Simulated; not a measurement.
# SrSi₂: a line through a two-coordinate scan, part 2 of 2

One line of a two-coordinate grid on SrSi₂ (I4_1/amd, No. 141; 6 atoms in the cell): c/a of the conventional cell at fixed volume is varied, at shift of Si3 along [0 0 1] = 0.15 Å.

DFT PBE, scalar-relativistic, plane waves, PAW. Earlier steps stand in the parts before.

### 7 The run at (0.15 Å, 3.234)

input.yaml

```yaml
crystal:
  lattice:
    - [-2.2001717381, 2.2001717381, 7.1144753323]
    - [2.2001717381, -2.2001717381, 7.1144753323]
    - [2.2001717381, 2.2001717381, -7.1144753323]
  atoms:
    - { symbol: Sr, position: [0.0, 0.0, 0.0] }
    - { symbol: Sr, position: [0.75, 0.25, 0.5] }
    - { symbol: Si, position: [0.4262922841, 0.4262922841, 0.0] }
    - { symbol: Si, position: [0.1762922841, 0.6762922841, 0.5] }
    - { symbol: Si, position: [0.3237077159, 0.8237077159, 0.5] }
    - { symbol: Si, position: [0.5737077159, 0.5737077159, 0.0] }
basis:
  ecutwfc: 420
kpoints:
  mp_grid: { grid: [12, 12, 12] }
hamiltonian:
  xc: pbe
scf:
  occupations: { method: gaussian, width: 0.15 }
output:
  forces: true
  stress: true
  eigenvalues: true
```

On the command line:

```console
dft run input.yaml --threads 4 --pin off --max-ram 8192MiB --backend cpu --events-out ev --progress --plain --runs-dir out
```

The log of the run (excerpt; [...] marks lines left out):

```text
Warning: RAYON_NUM_THREADS=4 ignored (pool sized by the plan → 4); use --threads N
[...]
Pseudopotentials: kind: paw
Pseudopotential: Sr, paw, valence charge 10, recommended cutoff 420 eV (normal), Sr.paw
Pseudopotential: Si, paw, valence charge 4, recommended cutoff 420 eV (normal), Si.paw
Functional definition: PBE
[...]
Crystal: 6 atoms, lattice volume = 137.758 Å³
Basis set: ecut = 420 eV, 2735 PW (Γ), FFT grids on a1+a3, a2+a3, a3, exchange–correlation on 60×60×108 points (8 copies of the dense FFT grid, shifted against one another)
Bands: 24, of which v1, the nominal top of the filled ones, is band 18 counted from 1 (17 counted from 0)
Symmetry: 16 space group operations
Space group: I41/amd (ITA 141), of the structure as read, at distance tolerance 5.2e-5 Å
k-points: 163 of 1728
[...]
SCF iter   1: F=—  HF=-9633.103028 eV  |F-HF|=—  |Δ(HF+E_count)|=         —  Δρ=1.92e-3  dr2=9.83e-3  ethr=1.77e-3  ⟨swp⟩=9.4  Hψ=25642  notcnv=0
[...]
SCF iter   6: F=-9633.102939 eV  HF=-9633.102939 eV  |F-HF|=1.85e-9  |Δ(HF+E_count)|=   1.66e-8  Δρ=4.09e-6  dr2=3.74e-8  ethr=2.78e-10  ⟨swp⟩=10.9  Hψ=22947  notcnv=0
[...]
SCF converged after 6 iterations
Free energy (F): -9633.102939 eV
[...]
E sigma→0 (E₀):  -9633.093828 eV
Entropy (-TS):   -0.018221 eV (-3.037 meV/atom)
Fermi energy:    8.207040 eV
[...]
--- Forces (eV/Å), atoms counted from 1 ---
  atom   1  Sr     0.00000000     0.00000000     0.00000000
  atom   2  Sr    -0.00000000     0.00000000     0.00000000
  atom   3  Si     0.00000000     0.00000000    -3.31559696
  atom   4  Si     0.00000000     0.00000000    -3.31559696
  atom   5  Si     0.00000000    -0.00000000     3.31559696
  atom   6  Si     0.00000000     0.00000000     3.31559696
[...]
--- Stress (GPa, compression-positive) ---
        0.538157       0.000000       0.000000
        0.000000       0.538157       0.000000
        0.000000       0.000000       9.051406
  P = ⅓ Tr σ = 3.3759 GPa (33.759 kbar)
--- Band table (eV; the first three rows and the last of 163) ---
[... band rows left out ...]
[...]
```

It took 16 s on 4 threads of Arm Neoverse N1, shared host; peak memory 0.69 GiB.

That is 133 meV/atom from the zero.

### 8 A further run, with the input changed

input.yaml: that of step 7 with these lines changed.

```diff
@@ -14,2 +14,3 @@
   ecutwfc: 420
+  ecutrho_ratio: 1
 kpoints:
@@ -20,5 +21,6 @@
   occupations: { method: gaussian, width: 0.15 }
+  max_iter: 75
 output:
   forces: true
+  eigenvalues: true
   stress: true
-  eigenvalues: true
```

On the command line:

```console
dft run input.yaml --threads 4 --pin off --max-ram 8192MiB --backend cpu --events-out ev --progress --plain --runs-dir out
```

The log of the run (excerpt; [...] marks lines left out):

```text
Warning: basis.ecutrho_ratio = 1 (ecutrho = 420 eV) is below the records' recommended 1680 eV
settings of this run that can trade accuracy for cost: basis.ecutrho_ratio < 4. Do not mix this run's numbers with those of runs without the same settings; the input reference describes each key
Warning: RAYON_NUM_THREADS=4 ignored (pool sized by the plan → 4); use --threads N
[...]
[... 4 set-up lines as earlier in the session ...]
[...]
Crystal: 6 atoms, lattice volume = 137.758 Å³
Basis set: ecut = 420 eV, 2735 PW (Γ), FFT grids on a1+a3, a2+a3, a3, exchange–correlation on 48×48×80 points (8 copies of the dense FFT grid, shifted against one another)
Bands: 24, of which v1, the nominal top of the filled ones, is band 18 counted from 1 (17 counted from 0)
[...]
SCF converged after 6 iterations
Free energy (F): -9633.176300 eV
[...]
E sigma→0 (E₀):  -9633.167206 eV
Entropy (-TS):   -0.018187 eV (-3.031 meV/atom)
Fermi energy:    8.220888 eV
[...]
--- Forces (eV/Å), atoms counted from 1 ---
  atom   1  Sr     0.00000000    -0.00000000     0.00000000
  atom   2  Sr    -0.00000000    -0.00000000     0.00000000
  atom   3  Si     0.00000000     0.00000000    -3.30770670
  atom   4  Si     0.00000000     0.00000000    -3.30770670
  atom   5  Si     0.00000000     0.00000000     3.30770670
  atom   6  Si    -0.00000000     0.00000000     3.30770670
[...]
--- Stress (GPa, compression-positive) ---
        0.897870       0.000000      -0.000000
        0.000000       0.897870       0.000000
       -0.000000      -0.000000       9.550551
  P = ⅓ Tr σ = 3.7821 GPa (37.821 kbar)
--- Band table (eV; the first three rows and the last of 163) ---
[... band rows left out ...]
[...]
settings of this run that can trade accuracy for cost: basis.ecutrho_ratio < 4. Do not mix this run's numbers with those of runs without the same settings; the input reference describes each key
```

It took 20 s on 4 threads of Arm Neoverse N1, shared host; peak memory 0.76 GiB.

### 9 Checking the result

This run ends as converged, with warnings (cutoff below recommended). Its log warns: «basis.ecutrho_ratio = 1 (ecutrho = 420 eV) is below the records' recommended 1680 eV»

Look at the input: basis.ecutrho_ratio is 1. The density cutoff must be at least four times the energy cutoff of the waves.

To undo it: delete basis.ecutrho_ratio (the default then holds).

```csv
run,ending,energy change,pressure (GPa),gap (eV),force (eV/Å),cycles,time
step 7,converged,0,3.4,0.00,3.32,6,16 s
altered,converged,-12.2 meV/atom,3.8,0.00,3.31,6,20 s
```

Changing the numerical grids moves the energy by -12.2 meV/atom, and the pressure goes from 3.4 to 3.8 GPa. The log warns that the cutoff is under what these potentials recommend, so the shift holds truncation error.

### 10 Grid point (0.15 Å, 3.368)

input.yaml: that of step 7 with these lines changed.

```diff
@@ -2,5 +2,5 @@
   lattice:
-    - [-2.2001717381, 2.2001717381, 7.1144753323]
-    - [2.2001717381, -2.2001717381, 7.1144753323]
-    - [2.2001717381, 2.2001717381, -7.1144753323]
+    - [-2.1705291254, 2.1705291254, 7.3101250414]
+    - [2.1705291254, -2.1705291254, 7.3101250414]
+    - [2.1705291254, 2.1705291254, -7.3101250414]
   atoms:
```

On the command line:

```console
dft run input.yaml --threads 4 --pin off --max-ram 8192MiB --backend cpu --events-out ev --progress --plain --runs-dir out
```

The log of the run (excerpt; [...] marks lines left out):

```text
[...]
SCF converged after 6 iterations
Free energy (F): -9633.216560 eV
[...]
E sigma→0 (E₀):  -9633.206630 eV
Entropy (-TS):   -0.019861 eV (-3.310 meV/atom)
Fermi energy:    8.245727 eV
[...]
--- Forces (eV/Å), atoms counted from 1 ---
  atom   1  Sr     0.00000000    -0.00000000     0.00000000
  atom   2  Sr     0.00000000    -0.00000000     0.00000000
  atom   3  Si     0.00000000    -0.00000000    -2.45369846
  atom   4  Si     0.00000000    -0.00000000    -2.45369846
  atom   5  Si     0.00000000    -0.00000000     2.45369846
  atom   6  Si     0.00000000    -0.00000000     2.45369846
[...]
--- Stress (GPa, compression-positive) ---
        1.723659      -0.000000      -0.000000
       -0.000000       1.723659       0.000000
        0.000000       0.000000       3.313173
  P = ⅓ Tr σ = 2.2535 GPa (22.535 kbar)
--- Band table (eV; the first three rows and the last of 163) ---
  k-point 0: bands = ["-26.8193", "-26.8073", "-9.0499", "-8.8757", "-8.8757", "-8.8684", "-8.8684", "-8.8228", "-2.7098", "-0.5301", "0.1407", "5.2029", "5.6765", "5.6765", "6.2487", "6.6265", "6.6265", "8.3706", "8.7290", "9.0425", "10.1858", "10.1858", "10.2890", "10.3999"]
[...]
```

Wall time 17 s (4 threads of Arm Neoverse N1, shared host); peak memory 0.68 GiB.

On the map this point reads 114 meV/atom.

### 11 Grid point (0.15 Å, 3.502)

input.yaml: that of step 10 with these lines changed.

```diff
@@ -2,5 +2,5 @@
   lattice:
-    - [-2.1705291254, 2.1705291254, 7.3101250414]
-    - [2.1705291254, -2.1705291254, 7.3101250414]
-    - [2.1705291254, 2.1705291254, -7.3101250414]
+    - [-2.1424220651, 2.1424220651, 7.5031905565]
+    - [2.1424220651, -2.1424220651, 7.5031905565]
+    - [2.1424220651, 2.1424220651, -7.5031905565]
   atoms:
```

On the command line:

```console
dft run input.yaml --threads 4 --pin off --max-ram 8192MiB --backend cpu --events-out ev --progress --plain --runs-dir out
```

The log of the run (excerpt; [...] marks lines left out):

```text
[...]
SCF converged after 6 iterations
Free energy (F): -9633.197568 eV
[...]
E sigma→0 (E₀):  -9633.184339 eV
Entropy (-TS):   -0.026456 eV (-4.409 meV/atom)
Fermi energy:    8.204044 eV
[...]
--- Forces (eV/Å), atoms counted from 1 ---
  atom   1  Sr     0.00000000    -0.00000000     0.00000000
  atom   2  Sr    -0.00000000    -0.00000000     0.00000000
  atom   3  Si     0.00000000    -0.00000000    -1.84650720
  atom   4  Si    -0.00000000     0.00000000    -1.84650720
  atom   5  Si     0.00000000    -0.00000000     1.84650720
  atom   6  Si     0.00000000     0.00000000     1.84650720
[...]
--- Stress (GPa, compression-positive) ---
        2.531090       0.000000       0.000000
        0.000000       2.531090      -0.000000
        0.000000      -0.000000      -0.406933
  P = ⅓ Tr σ = 1.5517 GPa (15.517 kbar)
--- Band table (eV; the first three rows and the last of 163) ---
  k-point 0: bands = ["-26.7757", "-26.7658", "-9.0054", "-8.8325", "-8.8325", "-8.8273", "-8.8273", "-8.7973", "-2.6381", "-0.4538", "0.0209", "5.0789", "5.8150", "5.8150", "6.1923", "6.7546", "6.7546", "8.5066", "8.7222", "8.7661", "10.1568", "10.1568", "10.3551", "10.3551"]
[...]
```

Run time: 17 s. Hardware: 4 threads of Arm Neoverse N1, shared host; peak memory 0.69 GiB.

That is 118 meV/atom from the zero.

### 12 Results

What follows sums up all 2 parts.

| c/a of the conventional cell at fixed volume | step | energy (meV/atom) | slope (meV/atom per unit) | pressure (GPa) | largest force on an atom (eV/Å) |
| --- | --- | --- | --- | --- | --- |
| 2.696 | 3 | 650 | −1909 | 13.8 | 10.5 |
| 2.831 | 4 | 432 | −1355 | 10.2 | 7.9 |
| 2.965 | 5 | 282 | −904 | 7.2 | 6.0 |
| 3.099 | 6 | 186 | −540 | 5.0 | 4.5 |
| 3.234 | 7 | 133 | −252 | 3.4 | 3.3 |
| 3.368 | 10 | 114 | −45 | 2.3 | 2.5 |
| 3.502 | 11 | 118 | 80 | 1.6 | 1.8 |

Energies count from the relaxed crystal. Slopes come from the forces (and the stress, where the cell changes), not from differences of energies.

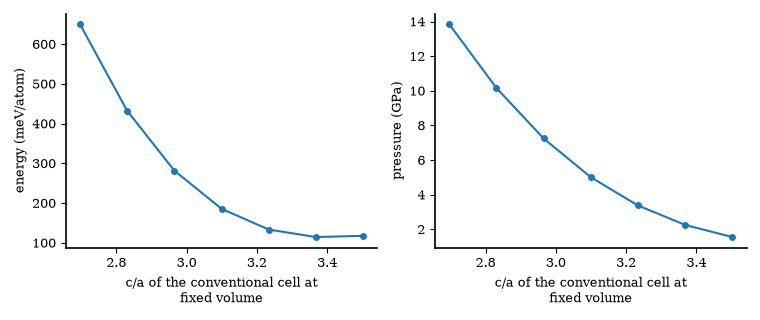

Energy and pressure along the line.

```csv
run,outcome
"step 8, run with ecutrho_ratio 1 (against step 7)","converged, 6 SCF cycles; not a sound result"
```

In words: The lowest point of the line is at 3.368, 114 meV/atom from the zero. A fit to energies and slopes at the lowest point and its two neighbours puts the minimum at 3.4082, with a curvature of about 1000 meV/atom per (unit)². The highest point computed, at 2.696, lies 536 meV/atom above the lowest. This is one cut through a surface in two coordinates; the map's lowest point lies off it. With the other coordinates free, the energies away from the reference would be the same or lower.
